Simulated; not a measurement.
The structure in question:

```yaml
crystal:
  lattice:
    - [3.12034, 0.00000, 0.00000]
    - [0.00000, 3.31335, 0.00000]
    - [0.00000, 0.00000, 7.87302]
  atoms:
    - { symbol: Si, position: [0.50000, 0.50000, 0.83510] }
    - { symbol: Si, position: [0.00000, 0.00000, 0.66490] }
    - { symbol: Mo, position: [0.00000, 0.00000, 0.00000] }
    - { symbol: Si, position: [0.00000, 0.00000, 0.33510] }
    - { symbol: Si, position: [0.50000, 0.50000, 0.16490] }
    - { symbol: Mo, position: [0.50000, 0.50000, 0.50000] }
```

Q: What crystal do these data define?

A: The structure is one of Si$_{2}$Mo. The lattice is body-centred orthorhombic and the space group Immm (No. 71). One cell contains 4 Si, 2 Mo, 6 atoms in all. About every Mo there are ten Si at 2.62 to 2.64 Å. Not all metal-metal contacts are counted. The bonds build a three-dimensional framework.

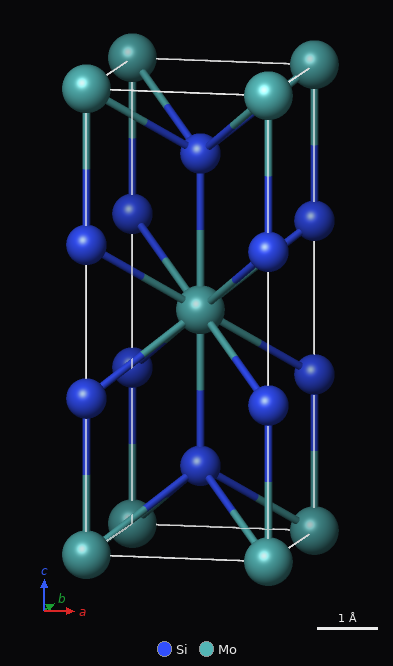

An orthographic ball-and-stick view of the structure, slightly off an axis. Lines trace the edges of the conventional unit cell. Colours: silicon blue, molybdenum teal.

The structure comes from a structure as deposited in the Crystallography Open Database. The cell was then strained or its atoms displaced on purpose. It went into a calculation with the program.

Cost: the PBE single point behind this (3 atoms in its input) took 34 s on one thread of Arm Neoverse V2, with a peak memory of 0.83 GiB. The command was `dft run input.yaml --threads 1 --pin off --max-ram 2560MiB --backend cpu --events-out ev --progress --plain --runs-dir out`. The host was shared, so the time is rough. The program was a development build.
